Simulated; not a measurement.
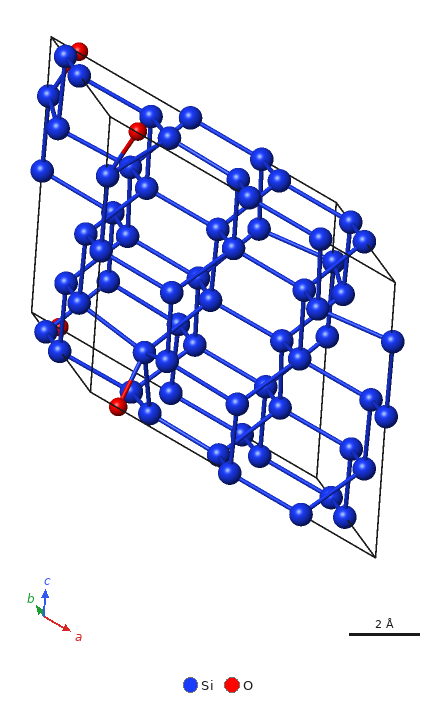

*The structure as given in the input (ball-and-stick view of the cell of the calculation, seen slightly off an axis). An atom can appear more than once, as a periodic image.*

## Run report: Si$_{32}$O, nudged elastic band (part 1 of 3)

- system: Si$_{32}$O (defect cell, 33 atoms in the cell)
- method: DFT PBE, scalar-relativistic, plane waves, PAW, no spin polarisation

The structure derives from an entry of the Crystallography Open Database.

The program's output
```
Warning: neb: disabling space-group detection — the band's intermediate images generally break the endpoint symmetry, so no spatial operation reduces the k-mesh or symmetrises the density, except that a semilocal band can use its path's symmetry ahead of convergence; time reversal is kept, so that k and −k are solved as one point where they differ and the mesh holds both, and exact exchange and, on two spinor components, a DFT+U term hold to it where the run has them: on two components no moment then forms, and a state that bears one, which a typed moment (crystal.atoms[].spin; refused beside efield: under a hybrid functional) reaches, can lie lower, under hf by electronvolts; crystal.symmetry.detect: false (a key that needs symmetry detection or time reversal refuses this as the deck is read) with time_reversal: false beside it drops time reversal too
Engine: dft, x86_64-unknown-linux-gnu
Pseudopotentials: kind: paw
Pseudopotential: Si, paw, valence charge 4, recommended cutoff 420 eV (normal), Si.paw
Pseudopotential: O, paw, valence charge 6, recommended cutoff 420 eV (normal), O.paw
Functional definition: PBE
  parameter kappa = 0.804
  parameter beta = 0.06672455060314922
  exchange = pbe_x(kappa = kappa, mu = beta*pi^2/3)
  correlation = pbe_c(beta = beta)
parallel-image band execution: 4 concurrent image workers
NEB image 0
Crystal: 33 atoms, lattice volume = 654.553 Å³
Basis set: ecut = 420 eV, 12839 PW (Γ), exchange–correlation on 128×128×128 points (8 copies of the dense FFT grid, shifted against one another)
Bands: 100, of which v1, the nominal top of the filled ones, is band 67 counted from 1 (66 counted from 0)
Symmetry: 1 space group operations
k-points: 4 of 8 (time reversal used)
Non-local potential: Si, projectors of the file, l = 0: 2, l = 1: 2, l = 2: 2
Non-local potential: O, projectors of the file, l = 0: 2, l = 1: 2, l = 2: 1
PAW form: soft (Blöchl's): semilocal exchange-correlation on the pseudo side does not see the compensation charge
PAW one-centre angular grid: Si, 110 points (default); XC on 64 Gauss nodes
PAW one-centre angular grid: O, 110 points (default); XC on 64 Gauss nodes
Initial density: superposition of atomic densities (neutral atoms: chi_scale 0, normalization atom), corrected by the library's trained network
Initial wavefunctions: pseudopotential atomic-orbital guess
Functional: x = pbe(κ = 0.804, μ = 0.2195149727645171), c = pbe(β = 0.06672455060314922)
SCF iter   1: F=—  HF=-20910.399594 eV  |F-HF|=—  |Δ(HF+E_count)|=         —  Δρ=3.81e-3  dr2=2.53e-1  ethr=1.77e-3  ⟨swp⟩=6.2  Hψ=1888  notcnv=0  defer=55
preconditioner: auto → Resta (q_TF=auto, 2.095 Å⁻¹)  ε∞=5.5  [insulator: Δε(μ)=0.142 eV  Ē_g=7.818 eV  σ=0.020 eV  W_gap=1.00  n_scr=86 (ndim 8)  ℏωp=16.7 eV  f_vac=0.000  D(μ)=0.00/eV (n_scr^D=0)  ε∞_Penn≈5.5]
SCF iter   2: F=—  HF=-20910.361975 eV  |F-HF|=—  |Δ(HF+E_count)|=   3.76e-2  Δρ=1.73e-3  dr2=5.11e-2  ethr=1.89e-4  ⟨swp⟩=2.0  Hψ=464  notcnv=0  defer=94
SCF iter   3: F=—  HF=-20910.352363 eV  |F-HF|=—  |Δ(HF+E_count)|=   9.61e-3  Δρ=3.52e-4  dr2=1.17e-3  ethr=3.81e-5  ⟨swp⟩=3.0  Hψ=497  notcnv=0  defer=101
SCF iter   4: F=—  HF=-20910.352432 eV  |F-HF|=—  |Δ(HF+E_count)|=   6.96e-5  Δρ=1.22e-4  dr2=1.03e-4  ethr=8.76e-7  ⟨swp⟩=2.0  Hψ=567  notcnv=0  defer=101
SCF iter   5: F=—  HF=-20910.352488 eV  |F-HF|=—  |Δ(HF+E_count)|=   5.58e-5  Δρ=2.98e-5  dr2=6.96e-6  ethr=7.67e-8  ⟨swp⟩=2.0  Hψ=567  notcnv=0  defer=101
SCF iter   6: F=—  HF=-20910.352431 eV  |F-HF|=—  |Δ(HF+E_count)|=   5.67e-5  Δρ=6.83e-6  dr2=3.67e-7  ethr=5.19e-9  ⟨swp⟩=2.0  Hψ=668  notcnv=0  defer=101
SCF iter   7: F=-20910.352432 eV  HF=-20910.352432 eV  |F-HF|=1.40e-8  |Δ(HF+E_count)|=   5.58e-7  Δρ=1.31e-6  dr2=1.30e-8  ethr=7.46e-11  ⟨swp⟩=4.0  Hψ=1216  notcnv=0
SCF 1 converged in 7 iterations: F = -20910.352432 eV  dr2 = 1.30e-8
  greatest PAW one-centre occupation: 0.878 electrons in one spin orbital (limit 2), on the O atom at site 32 (counted from 0), in its partial waves of l = 0
NSCF: frozen V_eff on 4 k-points
NEB image 6
SCF iter   1: F=—  HF=-20910.399624 eV  |F-HF|=—  |Δ(HF+E_count)|=         —  Δρ=3.81e-3  dr2=2.53e-1  ethr=1.77e-3  ⟨swp⟩=6.2  Hψ=1887  notcnv=0  defer=53
SCF iter   2: F=—  HF=-20910.361967 eV  |F-HF|=—  |Δ(HF+E_count)|=   3.77e-2  Δρ=1.73e-3  dr2=5.11e-2  ethr=1.89e-4  ⟨swp⟩=2.0  Hψ=464  notcnv=0  defer=94
SCF iter   3: F=—  HF=-20910.352375 eV  |F-HF|=—  |Δ(HF+E_count)|=   9.59e-3  Δρ=3.51e-4  dr2=1.16e-3  ethr=3.81e-5  ⟨swp⟩=3.0  Hψ=497  notcnv=0  defer=101
SCF iter   4: F=—  HF=-20910.352449 eV  |F-HF|=—  |Δ(HF+E_count)|=   7.41e-5  Δρ=1.21e-4  dr2=1.02e-4  ethr=8.68e-7  ⟨swp⟩=2.0  Hψ=567  notcnv=0  defer=101
SCF iter   5: F=—  HF=-20910.352482 eV  |F-HF|=—  |Δ(HF+E_count)|=   3.26e-5  Δρ=2.99e-5  dr2=6.96e-6  ethr=7.59e-8  ⟨swp⟩=2.0  Hψ=567  notcnv=0  defer=101
SCF iter   6: F=—  HF=-20910.352431 eV  |F-HF|=—  |Δ(HF+E_count)|=   5.08e-5  Δρ=6.81e-6  dr2=3.65e-7  ethr=5.19e-9  ⟨swp⟩=2.0  Hψ=668  notcnv=0  defer=101
SCF iter   7: F=-20910.352432 eV  HF=-20910.352432 eV  |F-HF|=1.37e-8  |Δ(HF+E_count)|=   5.55e-7  Δρ=1.31e-6  dr2=1.29e-8  ethr=7.46e-11  ⟨swp⟩=4.0  Hψ=1216  notcnv=0
SCF 2 converged in 7 iterations: F = -20910.352432 eV  dr2 = 1.29e-8
[... from here on the iterations of each SCF are left out, up to the last one ...]
NSCF: frozen V_eff on 4 k-points
NEB end point (image 0): max|allowed force component| = 1.116e-2 eV/Å (the criterion of neb.relax_end_points is 1.000e-2)
NEB end point (image 6): max|allowed force component| = 1.116e-2 eV/Å (the criterion of neb.relax_end_points is 1.000e-2)
NEB image 1
preconditioner: auto → Resta (q_TF=auto, 2.095 Å⁻¹)  ε∞=5.6  [insulator: Δε(μ)=0.110 eV  Ē_g=7.813 eV  σ=0.020 eV  W_gap=1.00  n_scr=86 (ndim 8)  ℏωp=16.7 eV  f_vac=0.000  D(μ)=0.01/eV (n_scr^D=0)  ε∞_Penn≈5.6]
SCF 3 converged in 8 iterations: F = -20910.274064 eV  dr2 = 2.66e-9
NEB image 2
preconditioner: auto → Resta (q_TF=auto, 2.095 Å⁻¹)  ε∞=5.6  [insulator: Δε(μ)=0.082 eV  Ē_g=7.812 eV  σ=0.020 eV  W_gap=1.00  n_scr=86 (ndim 8)  ℏωp=16.7 eV  f_vac=0.000  D(μ)=0.43/eV (n_scr^D=0)  ε∞_Penn≈5.6]
SCF 4 converged in 8 iterations: F = -20910.152961 eV  dr2 = 4.19e-9
NEB image 3
preconditioner: auto → Resta (q_TF=auto, 2.095 Å⁻¹)  ε∞=5.6  [insulator: Δε(μ)=0.079 eV  Ē_g=7.812 eV  σ=0.020 eV  W_gap=0.99  n_scr=86 (ndim 8)  ℏωp=16.7 eV  f_vac=0.000  D(μ)=0.57/eV (n_scr^D=0)  ε∞_Penn≈5.6]
SCF 5 converged in 7 iterations: F = -20910.101113 eV  dr2 = 6.61e-8
NEB image 4
SCF 6 converged in 8 iterations: F = -20910.152961 eV  dr2 = 4.22e-9
NEB image 5
SCF 7 converged in 8 iterations: F = -20910.274064 eV  dr2 = 2.64e-9
NEB iter   1: max|band force component| = 6.854e-1 eV/Å  barrier→ = 0.2513 eV  barrier← = 0.2513 eV  Δτ_max = 0.0595 Å  (53 SCF iters)
NEB image 1
Initial density: handed on by an earlier stage of this run
Initial wavefunctions: those handed on with the density
preconditioner: auto → Resta (q_TF=auto, 2.095 Å⁻¹)  ε∞=5.5  [insulator: Δε(μ)=0.087 eV  Ē_g=7.825 eV  σ=0.020 eV  W_gap=1.00  n_scr=86 (ndim 8)  ℏωp=16.7 eV  f_vac=0.000  D(μ)=0.26/eV (n_scr^D=0)  ε∞_Penn≈5.5]
SCF 8 converged in 6 iterations: F = -20910.299464 eV  dr2 = 3.75e-8
NEB image 2
preconditioner: auto → Resta (q_TF=auto, 2.095 Å⁻¹)  ε∞=5.5  [insulator: Δε(μ)=0.052 eV  Ē_g=7.825 eV  σ=0.020 eV  W_gap=0.93  n_scr=86 (ndim 8)  ℏωp=16.7 eV  f_vac=0.000  D(μ)=5.19/eV (n_scr^D=18)  ε∞_Penn≈5.5]
SCF 9 converged in 6 iterations: F = -20910.211181 eV  dr2 = 8.27e-8
NEB image 3
preconditioner: auto → Resta (q_TF=auto, 2.095 Å⁻¹)  ε∞=5.5  [insulator: Δε(μ)=0.055 eV  Ē_g=7.825 eV  σ=0.020 eV  W_gap=0.95  n_scr=86 (ndim 8)  ℏωp=16.7 eV  f_vac=0.000  D(μ)=4.37/eV (n_scr^D=12)  ε∞_Penn≈5.5]
SCF 10 converged in 6 iterations: F = -20910.171796 eV  dr2 = 2.68e-8
NEB image 4
SCF 11 converged in 6 iterations: F = -20910.211181 eV  dr2 = 8.29e-8
NEB image 5
SCF 12 converged in 6 iterations: F = -20910.299464 eV  dr2 = 3.75e-8
NEB iter   2: max|band force component| = 7.042e-1 eV/Å  barrier→ = 0.1806 eV  barrier← = 0.1806 eV  Δτ_max = 0.0299 Å  (30 SCF iters)
[... from here on the SCF iterations and repeated set-up lines of each step are left out, up to the last step ...]
NEB image 1
SCF 13 converged in 6 iterations: F = -20910.322424 eV  dr2 = 6.81e-8
NEB image 2
SCF 14 converged in 6 iterations: F = -20910.245775 eV  dr2 = 5.37e-8
NEB image 3
SCF 15 converged in 6 iterations: F = -20910.213975 eV  dr2 = 1.11e-8
NEB image 4
SCF 16 converged in 6 iterations: F = -20910.244610 eV  dr2 = 5.71e-8
NEB image 5
SCF 17 converged in 6 iterations: F = -20910.322418 eV  dr2 = 6.82e-8
NEB iter   3: max|band force component| = 7.416e-1 eV/Å  barrier→ = 0.1385 eV  barrier← = 0.1385 eV  Δτ_max = 0.0602 Å  (30 SCF iters)
NEB image 1
SCF 18 converged in 7 iterations: F = -20910.361193 eV  dr2 = 2.65e-8
NEB image 2
SCF 19 converged in 7 iterations: F = -20910.336987 eV  dr2 = 4.75e-8
NEB image 3
SCF 20 converged in 7 iterations: F = -20910.287174 eV  dr2 = 3.43e-8
NEB image 4
SCF 21 converged in 7 iterations: F = -20910.333291 eV  dr2 = 4.52e-8
NEB image 5
SCF 22 converged in 7 iterations: F = -20910.359930 eV  dr2 = 3.18e-8
NEB iter   4: max|band force component| = 9.481e-1 eV/Å  barrier→ = 0.0653 eV  barrier← = 0.0653 eV  Δτ_max = 0.1233 Å  (35 SCF iters)
NEB image 1
SCF 23 converged in 7 iterations: F = -20910.475616 eV  dr2 = 5.78e-8
NEB image 2
SCF 24 converged in 8 iterations: F = -20910.516778 eV  dr2 = 4.43e-9
NEB image 3
SCF 25 converged in 7 iterations: F = -20910.550991 eV  dr2 = 6.08e-8
NEB image 4
SCF 26 converged in 8 iterations: F = -20910.512569 eV  dr2 = 6.75e-9
NEB image 5
SCF 27 converged in 7 iterations: F = -20910.506537 eV  dr2 = 2.29e-8
NEB iter   5: max|band force component| = 1.073e0 eV/Å  barrier→ = 0.0000 eV  barrier← = 0.0000 eV  Δτ_max = 0.0603 Å  (37 SCF iters)
NEB image 1
SCF 28 converged in 7 iterations: F = -20910.578525 eV  dr2 = 1.41e-8
NEB image 2
SCF 29 converged in 7 iterations: F = -20910.624659 eV  dr2 = 1.92e-8
NEB image 3
SCF 30 converged in 7 iterations: F = -20910.827332 eV  dr2 = 1.05e-8
NEB image 4
SCF 31 converged in 7 iterations: F = -20910.630229 eV  dr2 = 2.12e-8
NEB image 5
SCF 32 converged in 6 iterations: F = -20910.601550 eV  dr2 = 6.48e-8
NEB iter   6: max|band force component| = 1.573e0 eV/Å  barrier→ = 0.0000 eV  barrier← = 0.0000 eV  Δτ_max = 0.1240 Å  (34 SCF iters)
NEB image 1
SCF 33 converged in 8 iterations: F = -20910.959761 eV  dr2 = 1.95e-8
NEB image 2
SCF 34 converged in 9 iterations: F = -20910.769939 eV  dr2 = 6.17e-9
NEB image 3
SCF 35 converged in 8 iterations: F = -20911.207072 eV  dr2 = 8.82e-9
NEB image 4
SCF 36 converged in 8 iterations: F = -20910.787166 eV  dr2 = 9.60e-8
NEB image 5
SCF 37 converged in 8 iterations: F = -20910.963236 eV  dr2 = 1.99e-8
NEB iter   7: max|band force component| = 2.198e0 eV/Å  barrier→ = 0.0000 eV  barrier← = 0.0000 eV  Δτ_max = 0.1268 Å  (41 SCF iters)
NEB image 1
SCF 38 converged in 7 iterations: F = -20911.362855 eV  dr2 = 8.62e-8
NEB image 2
SCF 39 converged in 8 iterations: F = -20910.975364 eV  dr2 = 2.91e-8
NEB image 3
SCF 40 converged in 7 iterations: F = -20911.816833 eV  dr2 = 7.39e-8
NEB image 4
SCF 41 converged in 8 iterations: F = -20910.976549 eV  dr2 = 4.54e-8
NEB image 5
SCF 42 converged in 7 iterations: F = -20911.363720 eV  dr2 = 8.43e-8
NEB iter   8: max|band force component| = 2.217e0 eV/Å  barrier→ = 0.0000 eV  barrier← = 0.0000 eV  Δτ_max = 0.0611 Å  (37 SCF iters)
NEB image 1
SCF 43 converged in 7 iterations: F = -20911.274183 eV  dr2 = 1.99e-8
NEB image 2
SCF 44 converged in 8 iterations: F = -20911.206753 eV  dr2 = 6.56e-9
NEB image 3
SCF 45 converged in 7 iterations: F = -20912.235349 eV  dr2 = 2.69e-8
NEB image 4
SCF 46 converged in 7 iterations: F = -20911.219377 eV  dr2 = 9.36e-8
NEB image 5
SCF 47 converged in 7 iterations: F = -20911.284866 eV  dr2 = 1.99e-8
NEB iter   9: max|band force component| = 1.777e0 eV/Å  barrier→ = 0.0000 eV  barrier← = 0.0000 eV  Δτ_max = 0.1235 Å  (36 SCF iters)
NEB image 1
SCF 48 converged in 7 iterations: F = -20911.383840 eV  dr2 = 7.85e-9
NEB image 2
SCF 49 converged in 7 iterations: F = -20911.687245 eV  dr2 = 9.99e-8
NEB image 3
SCF 50 converged in 7 iterations: F = -20912.767898 eV  dr2 = 9.11e-8
NEB image 4
SCF 51 converged in 8 iterations: F = -20911.741943 eV  dr2 = 1.02e-8
NEB image 5
SCF 52 converged in 7 iterations: F = -20911.431431 eV  dr2 = 7.26e-9
NEB iter  10: max|band force component| = 1.057e0 eV/Å  barrier→ = 0.0000 eV  barrier← = 0.0000 eV  Δτ_max = 0.2000 Å  (36 SCF iters)
NEB image 1
SCF 53 converged in 7 iterations: F = -20911.595065 eV  dr2 = 8.05e-9
NEB image 2
SCF 54 converged in 7 iterations: F = -20911.928587 eV  dr2 = 1.63e-8
NEB image 3
SCF 55 converged in 8 iterations: F = -20913.117054 eV  dr2 = 1.37e-8
NEB image 4
SCF 56 converged in 7 iterations: F = -20911.924458 eV  dr2 = 1.12e-8
NEB image 5
SCF 57 converged in 7 iterations: F = -20911.595400 eV  dr2 = 5.21e-9
NEB iter  11: max|band force component| = 2.157e0 eV/Å  barrier→ = -1.2426 eV  barrier← = -1.2426 eV  CI = image 1  Δτ_max = 0.1800 Å  (36 SCF iters)
NEB image 1
SCF 58 converged in 7 iterations: F = -20910.723219 eV  dr2 = 3.34e-8
NEB image 2
SCF 59 converged in 7 iterations: F = -20912.035009 eV  dr2 = 3.81e-8
NEB image 3
SCF 60 converged in 7 iterations: F = -20913.198210 eV  dr2 = 5.40e-8
NEB image 4
SCF 61 converged in 7 iterations: F = -20912.007811 eV  dr2 = 5.50e-9
NEB image 5
SCF 62 converged in 6 iterations: F = -20911.711624 eV  dr2 = 6.35e-8
NEB iter  12: max|band force component| = 8.599e-1 eV/Å  barrier→ = -0.3708 eV  barrier← = -0.3708 eV  CI = image 1  Δτ_max = 0.2000 Å  (34 SCF iters)
NEB image 1
SCF 63 converged in 7 iterations: F = -20910.386631 eV  dr2 = 2.53e-8
NEB image 2
SCF 64 converged in 7 iterations: F = -20912.251783 eV  dr2 = 3.59e-8
NEB image 3
SCF 65 converged in 7 iterations: F = -20913.218383 eV  dr2 = 9.32e-8
NEB image 4
SCF 66 converged in 6 iterations: F = -20912.073888 eV  dr2 = 2.94e-8
NEB image 5
SCF 67 converged in 6 iterations: F = -20911.800405 eV  dr2 = 3.01e-8
NEB iter  13: max|band force component| = 2.534e0 eV/Å  barrier→ = -0.0342 eV  barrier← = -0.0342 eV  CI = image 1  Δτ_max = 0.1002 Å  (33 SCF iters)
NEB image 1
SCF 68 converged in 7 iterations: F = -20910.831098 eV  dr2 = 6.45e-9
NEB image 2
SCF 69 converged in 7 iterations: F = -20912.378363 eV  dr2 = 7.03e-9
NEB image 3
SCF 70 converged in 7 iterations: F = -20913.195279 eV  dr2 = 2.42e-8
NEB image 4
SCF 71 converged in 5 iterations: F = -20912.105892 eV  dr2 = 7.97e-8
NEB image 5
SCF 72 converged in 5 iterations: F = -20911.842705 eV  dr2 = 9.38e-8
NEB iter  14: max|band force component| = 1.496e0 eV/Å  barrier→ = -0.4787 eV  barrier← = -0.4787 eV  CI = image 1  Δτ_max = 0.1959 Å  (31 SCF iters)
NEB image 1
SCF 73 converged in 7 iterations: F = -20910.430698 eV  dr2 = 6.31e-8
NEB image 2
SCF 74 converged in 7 iterations: F = -20912.155330 eV  dr2 = 3.26e-8
NEB image 3
SCF 75 converged in 7 iterations: F = -20913.224028 eV  dr2 = 2.19e-8
NEB image 4
SCF 76 converged in 6 iterations: F = -20912.167662 eV  dr2 = 1.94e-8
NEB image 5
SCF 77 converged in 6 iterations: F = -20911.918790 eV  dr2 = 2.18e-8
NEB iter  15: max|band force component| = 7.893e-1 eV/Å  barrier→ = -0.0783 eV  barrier← = -0.0783 eV  CI = image 1  Δτ_max = 0.1962 Å  (33 SCF iters)
NEB image 1
SCF 78 converged in 10 iterations: F = -20910.408702 eV  dr2 = 2.91e-9
NEB image 2
SCF 79 converged in 7 iterations: F = -20912.319164 eV  dr2 = 5.38e-9
NEB image 3
SCF 80 converged in 7 iterations: F = -20913.155182 eV  dr2 = 8.87e-8
NEB image 4
SCF 81 converged in 7 iterations: F = -20911.908260 eV  dr2 = 1.87e-8
NEB image 5
SCF 82 converged in 7 iterations: F = -20911.588397 eV  dr2 = 1.80e-8
NEB iter  16: max|band force component| = 8.239e-1 eV/Å  barrier→ = -0.0563 eV  barrier← = -0.0563 eV  CI = image 1  Δτ_max = 0.1004 Å  (38 SCF iters)
NEB image 1
SCF 83 converged in 7 iterations: F = -20910.370068 eV  dr2 = 7.23e-8
NEB image 2
SCF 84 converged in 7 iterations: F = -20912.258711 eV  dr2 = 8.15e-9
NEB image 3
SCF 85 converged in 7 iterations: F = -20913.218612 eV  dr2 = 2.44e-8
NEB image 4
SCF 86 converged in 6 iterations: F = -20912.020158 eV  dr2 = 6.44e-8
NEB image 5
SCF 87 converged in 6 iterations: F = -20911.733919 eV  dr2 = 7.70e-8
NEB iter  17: max|band force component| = 2.562e-1 eV/Å  barrier→ = -0.0176 eV  barrier← = -0.0176 eV  CI = image 1  Δτ_max = 0.1007 Å  (33 SCF iters)
NEB image 1
SCF 88 converged in 7 iterations: F = -20910.352966 eV  dr2 = 1.58e-8
NEB image 2
SCF 89 converged in 6 iterations: F = -20912.194324 eV  dr2 = 3.99e-8
NEB image 3
SCF 90 converged in 7 iterations: F = -20913.216107 eV  dr2 = 2.66e-8
NEB image 4
SCF 91 converged in 7 iterations: F = -20912.194344 eV  dr2 = 7.58e-9
NEB image 5
SCF 92 converged in 7 iterations: F = -20911.947388 eV  dr2 = 7.18e-9
NEB iter  18: max|band force component| = 4.100e-1 eV/Å  barrier→ = -0.0005 eV  barrier← = -0.0005 eV  CI = image 1  Δτ_max = 0.0385 Å  (34 SCF iters)
NEB image 1
SCF 93 converged in 6 iterations: F = -20910.353481 eV  dr2 = 4.35e-8
NEB image 2
SCF 94 converged in 6 iterations: F = -20912.151536 eV  dr2 = 1.52e-8
NEB image 3
SCF 95 converged in 6 iterations: F = -20913.216041 eV  dr2 = 6.11e-8
NEB image 4
SCF 96 converged in 5 iterations: F = -20912.219105 eV  dr2 = 5.16e-8
NEB image 5
SCF 97 converged in 6 iterations: F = -20911.991165 eV  dr2 = 9.70e-9
NEB iter  19: max|band force component| = 4.088e-1 eV/Å  barrier→ = -0.0010 eV  barrier← = -0.0010 eV  CI = image 1  Δτ_max = 0.0498 Å  (29 SCF iters)
NEB image 1
SCF 98 converged in 6 iterations: F = -20910.352471 eV  dr2 = 1.80e-8
NEB image 2
SCF 99 converged in 6 iterations: F = -20912.026549 eV  dr2 = 7.46e-8
NEB image 3
SCF 100 converged in 7 iterations: F = -20913.212063 eV  dr2 = 5.07e-9
NEB image 4
SCF 101 converged in 5 iterations: F = -20912.191635 eV  dr2 = 5.32e-8
NEB image 5
SCF 102 converged in 5 iterations: F = -20911.951396 eV  dr2 = 7.99e-8
NEB iter  20: max|band force component| = 1.419e-1 eV/Å  barrier→ = -0.0000 eV  barrier← = -0.0000 eV  CI = image 1  Δτ_max = 0.0508 Å  (29 SCF iters)
NEB image 1
SCF 103 converged in 6 iterations: F = -20910.352504 eV  dr2 = 2.37e-9
NEB image 2
SCF 104 converged in 6 iterations: F = -20911.958180 eV  dr2 = 2.59e-8
NEB image 3
SCF 105 converged in 7 iterations: F = -20913.209534 eV  dr2 = 5.46e-9
NEB image 4
SCF 106 converged in 5 iterations: F = -20912.176960 eV  dr2 = 1.92e-8
NEB image 5
SCF 107 converged in 5 iterations: F = -20911.929280 eV  dr2 = 3.00e-8
NEB iter  21: max|band force component| = 2.049e-1 eV/Å  barrier→ = -0.0001 eV  barrier← = -0.0001 eV  CI = image 1  Δτ_max = 0.0254 Å  (29 SCF iters)
NEB image 1
SCF 108 converged in 6 iterations: F = -20910.352589 eV  dr2 = 1.21e-9
NEB image 2
SCF 109 converged in 6 iterations: F = -20911.934397 eV  dr2 = 7.05e-9
NEB image 3
SCF 110 converged in 6 iterations: F = -20913.210186 eV  dr2 = 7.00e-8
NEB image 4
SCF 111 converged in 5 iterations: F = -20912.145933 eV  dr2 = 8.05e-8
NEB image 5
SCF 112 converged in 5 iterations: F = -20911.893221 eV  dr2 = 7.16e-8
```

A run of the PBE path search behind this (33 atoms in its input) took 21 min of wall time on 4 threads of Intel Xeon Platinum 8375C (Ice Lake), with a peak memory of 2.3 GiB. Launch command: `dft run input.yaml --threads 4 --pin off --max-ram 10240MiB --backend cpu --events-out ev --progress --plain --runs-dir out`. The host was shared, so the time is rough. The program was a development build.
